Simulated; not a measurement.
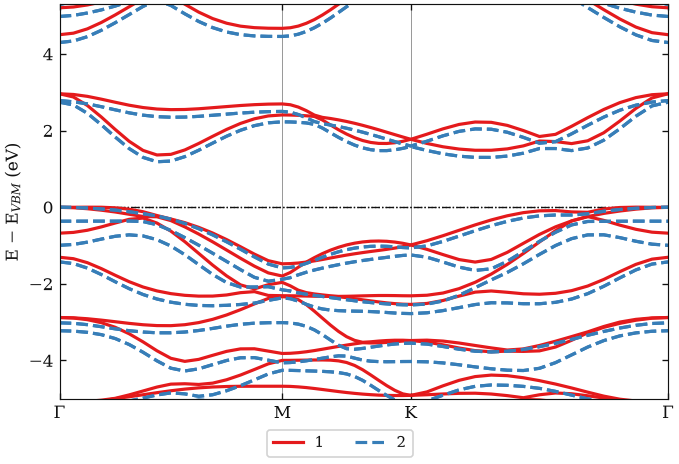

Band structures of PtSe$_{2}$ (slab), 3 atoms in the cell, by two methods on the same cell. Each is counted from its own valence-band top.

Which curve is which? The methods: PBE+D3(BJ)+SOC, PBE+D3(BJ).

1 is PBE+D3(BJ); 2 is PBE+D3(BJ)+SOC. PBE+D3(BJ) gives a gap of 1.36 eV along the path and PBE+D3(BJ)+SOC gives a gap of 1.19 eV along the path. Spin-orbit coupling splits levels that are degenerate without it.

Settings. PBE+D3(BJ): DFT PBE+D3(BJ), scalar-relativistic, plane waves, PAW, no spin polarisation, 9×9×1 k mesh, 420 eV cutoff, Gaussian smearing of 0.02 eV. PBE+D3(BJ)+SOC: DFT PBE+D3(BJ), spin-orbit coupling, plane waves, PAW, 9×9×1 k mesh, 420 eV cutoff.

Time and hardware: of two timed runs behind this (inputs of 3 atoms), the shorter took 18 s of wall time and the longer 76 s, on 4 threads of Arm Neoverse V1. The hosts were shared with other jobs. The program was a development build.
